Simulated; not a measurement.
# Calculations on MnAl

## 1. Relaxation

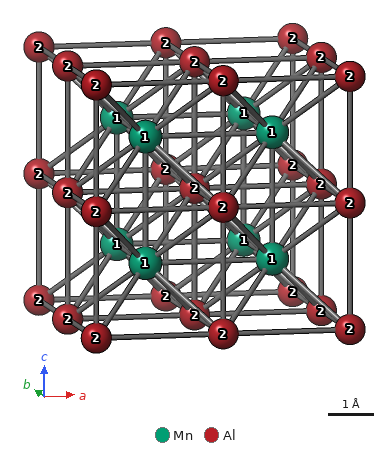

Solid MnAl (set up in P4/mmm), before the relaxation. Style: ball-and-stick. Shown: the cell of the calculation, repeated 2 × 2 × 2 with one cell outlined, slightly off an axis.

Case: biaxial strain in the a-b plane of +1.0 %; c and atoms relaxed.

Theory: DFT PBEsol, scalar-relativistic, plane waves, PAW.

Input file:
```yaml
crystal:
  lattice:
    - [2.9433729454, 0.0, 0.0]
    - [0.0, 2.9433729454, 0.0]
    - [0.0, 0.0, 2.8967452552]
  atoms:
    - { symbol: Mn, position: [0.5, 0.5, 0.5], spin: 1.99 }
    - { symbol: Al, position: [0.0, 0.0, 0.0] }
basis:
  ecutwfc: 420
kpoints:
  mp_grid: { grid: [14, 14, 14] }
hamiltonian:
  xc: pbesol
scf:
  occupations: { method: gaussian, width: 0.1 }
output:
  forces: true
  stress: true
  eigenvalues: true
  populations: true
magnetization:
  spin_polarized: true
relax:
  adjacent_minimum: "off"
  f_tol: 0.008
  max_steps: 40
  cell: { stress_tol: 0.05, fix: [a, b, gamma] }
```

### Predict the outcome.

Over 3 accepted moves (4 points after the start) the energy falls by 1.5 meV per atom. All forces vanish by symmetry, so only the cell relaxes. Pressure: −2.28 GPa at the start and 0.14 GPa at the end. The SCF was repeated once at an unchanged geometry on a basis and grid sized afresh for the cell, which shifted the energy by 0.1 meV per atom at most. No atom moves by more than 0.005 Å relative to the cell. The volume changes by −1.5 %, with a = b unchanged at 2.943 Å, c 2.897 → 2.854 Å (−1.5 %). Near-neighbour distances that change, for instance: Al2–Al2 2.897 → 2.854 Å, Mn1–Mn1 2.897 → 2.854 Å, Mn1–Al2 2.536 → 2.524 Å. The space group stays P4/mmm (No. 123).

The end point in the same view:

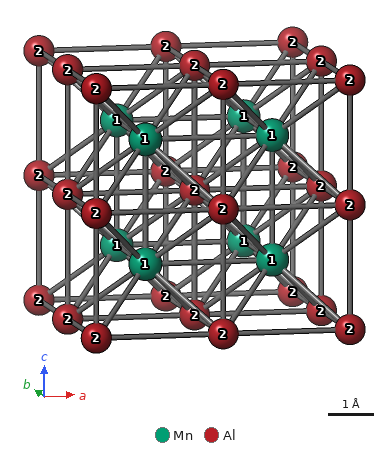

## 2. Relaxation

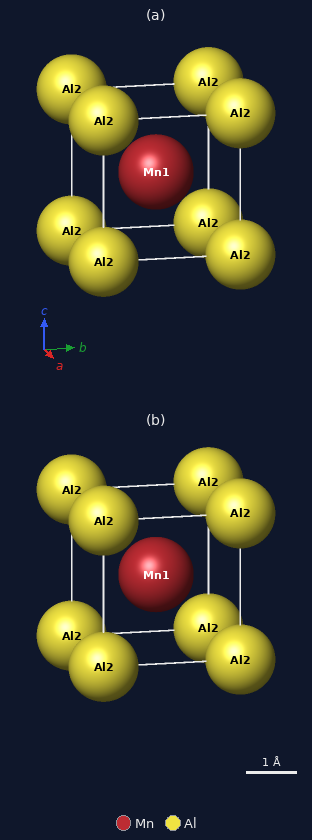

The structure of solid MnAl (set up in P4/mmm) before (top) and after (bottom) a relaxation, at one scale.

Style: spheres-only. Shown: the cell of the calculation, slightly off an axis.

Case: biaxial strain in the a-b plane of -2.0 %; c and atoms relaxed.

All numbers below come from an electronic-structure code, DFT PBEsol, scalar-relativistic, plane waves, PAW.

Input
```yaml
crystal:
  lattice:
    - [2.8559460263, 0.0, 0.0]
    - [0.0, 2.8559460263, 0.0]
    - [0.0, 0.0, 2.9492014067]
  atoms:
    - { symbol: Mn, position: [0.5, 0.5, 0.5], spin: 1.99 }
    - { symbol: Al, position: [0.0, 0.0, 0.0] }
basis:
  ecutwfc: 420
kpoints:
  mp_grid: { grid: [14, 14, 14] }
hamiltonian:
  xc: pbesol
scf:
  occupations: { method: gaussian, width: 0.1 }
output:
  forces: true
  stress: true
  eigenvalues: true
  populations: true
magnetization:
  spin_polarized: true
relax:
  adjacent_minimum: "off"
  f_tol: 0.008
  max_steps: 40
  cell: { stress_tol: 0.05, fix: [a, b, gamma] }
```

Q: Describe what moved and what it gained.

A: The atoms keep their places relative to the cell (all moves are under 0.005 Å). The volume changes by +3.4 %, with a = b unchanged at 2.856 Å, c 2.949 → 3.051 Å (+3.4 %). Near-neighbour distances that change, for instance: Al2–Al2 2.949 → 3.051 Å, Mn1–Mn1 2.949 → 3.051 Å, Mn1–Al2 2.501 → 2.531 Å. The space group stays P4/mmm (No. 123). The energy falls by 7.7 meV per atom in 3 accepted moves (4 points after the start). All forces vanish by symmetry, so only the cell relaxes. Pressure: 5.02 GPa at the start and −0.82 GPa at the end. The SCF was repeated once at an unchanged geometry on a basis and grid sized afresh for the cell, which shifted the energy by 0.2 meV per atom at most.

## 3. A change

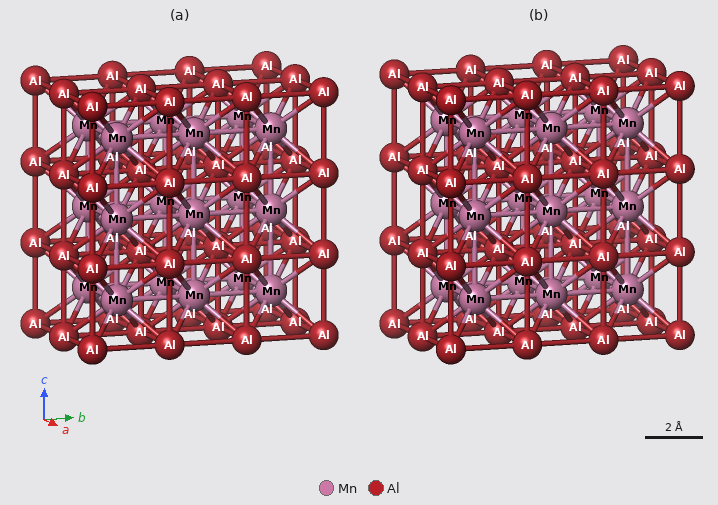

Left: crystalline MnAl (set up in Pm-3m). Right: the same structure after one change, at the same scale. The picture is a ball-and-stick view of the cell of the calculation, repeated 2 × 3 × 3 with one cell outlined, seen slightly off an axis.

Level of theory: DFT PBEsol, scalar-relativistic, plane waves, PAW. Set-up: plane-wave cutoff 420 eV; k-point mesh 14 × 14 × 14; occupations gaussian; smearing width 0.1 eV; collinear spin.

**Which change leads from the left to the right?**

Biaxial strain in the a–b plane, −1.0 %, is applied. The c axis and the atoms are relaxed.

**And its effect?**

The energy changes by less than 1 meV per atom. Pressure: 0.0 GPa before, −0.8 GPa after. The principal stresses (compression positive) are 0.0 GPa along c and −1.3 GPa across it. The absolute magnetisation stays at 1.99 μB per cell. The drawn cell changes as follows: a = b 2.914 → 2.885 Å (−1.0 %), c 2.914 → 2.988 Å (+2.5 %); the volume changes by +0.5 %. No atom moves by more than 0.005 Å relative to the cell. Among the bonded contacts that change: Mn–Mn 2.914 → 2.885 to 2.988 Å, Al–Al 2.914 → 2.885 to 2.988 Å, Al–Mn 2.524 → 2.529 Å. The space group (tolerance 0.01 Å) goes from Pm-3m (No. 221) to P4/mmm (No. 123).

Wall-clock times with 2 atoms in the input, where recorded: PBEsol single point, 5.4 s; PBEsol cell relaxation (3 runs), 1.7 to 2.6 min each. They ran on one thread (processor not recorded). Each time covers all that its run computed. The program was a development build.
